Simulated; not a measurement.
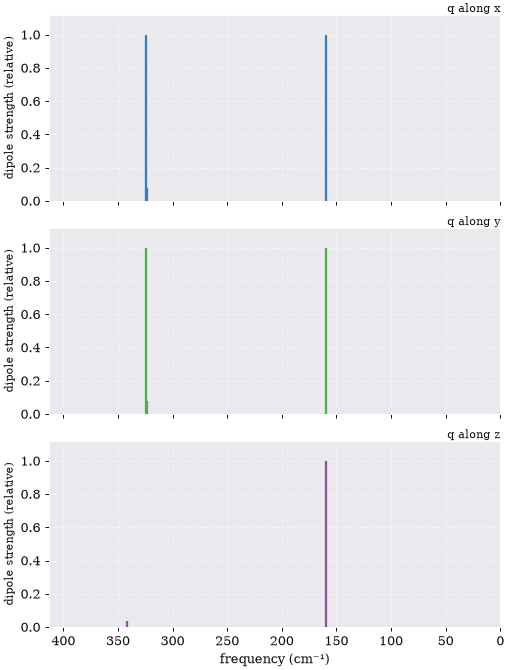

The picture above shows the polar optical modes, transverse and longitudinal, for each direction of approach to the zone centre for ZrS₂, space group P-3m1 (No. 164). Each panel is scaled to its strongest line.

Starting cell:
```cif
data_structure
_symmetry_space_group_name_H-M 'P 1'
_symmetry_Int_Tables_number 1
_cell_length_a 3.6274
_cell_length_b 3.6274
_cell_length_c 5.8875
_cell_angle_alpha 90.000
_cell_angle_beta 90.000
_cell_angle_gamma 120.000
_cell_volume 67.09
loop_
_atom_site_label
_atom_site_type_symbol
_atom_site_fract_x
_atom_site_fract_y
_atom_site_fract_z
_atom_site_occupancy
Zr1 Zr 0.00000 0.00000 0.00000 1
S1 S 0.33333 0.66667 0.24681 1
S2 S 0.66667 0.33333 0.75319 1
```

Method: optical phonons of an insulator on the approach to the zone centre along x, y and z with the field of polar modes, imaginary frequencies are negative; plane waves with PAW datasets. Level: PBEsol, no spin polarisation.

- wave cutoff: 420 eV
- k mesh: 12×12×6
- occupations: fixed
- pressure: 0 GPa

> Where do the polar lines stronger than 2 % of the strongest lie for each direction?

Along x the polar lines lie at 159.2, 323.2, 324.4 cm⁻¹; along y the polar lines lie at 159.2, 323.2, 324.4 cm⁻¹; along z the polar lines lie at 159.2, 341.9 cm⁻¹.

Time and hardware: the PBEsol phonon run behind this took 1.9 min (wall time) on one thread of AMD EPYC 9R45 (Zen 5), with a peak memory of 1.4 GiB. Launch command: `dft run input.yaml --threads 1 --pin off --max-ram 3072MiB --backend cpu --events-out ev --progress --plain --runs-dir out`. The host was shared, so the time is rough. The program was a development build.
